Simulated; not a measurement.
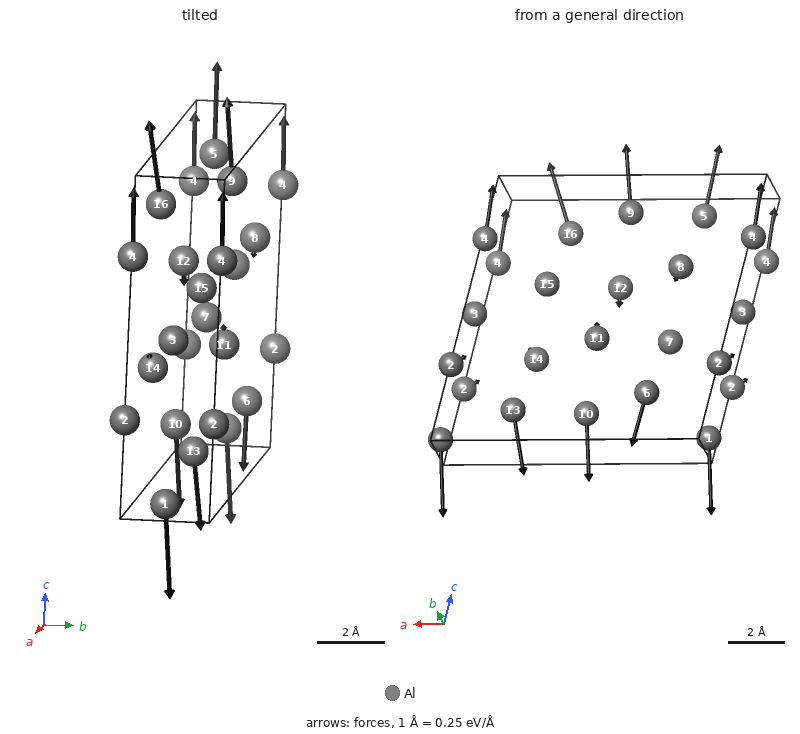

The figure gives a spheres-only picture of the atoms, viewed slightly off an axis and from a general direction. The edges of the simulation cell are marked. The arrows are the computed forces on the atoms.

System: Al. Method used: unnamed code, DFT PBEsol, scalar-relativistic, plane waves, PAW. It ran with a cutoff energy of 420 eV, 5×17×5 k-mesh, Gaussian smearing of 0.15 eV, no spin polarisation.

Question: Has this structure been optimised to equilibrium?

Answer: No. The atoms still feel forces of up to about 0.64 eV/Å, far above a usual threshold of 0.01 to 0.03 eV/Å.

It goes back to a structure listed in the Materials Project. The crystal was then opened or pressed together across a cut. The program was used for an electronic-structure calculation on it.

Timing: the PBEsol single point behind this (16 atoms in its input) took 31 s of wall time on 2 threads of AMD EPYC 9R45 (Zen 5), with a peak memory of 1.8 GiB. The host was shared with other jobs. The program was a development build.
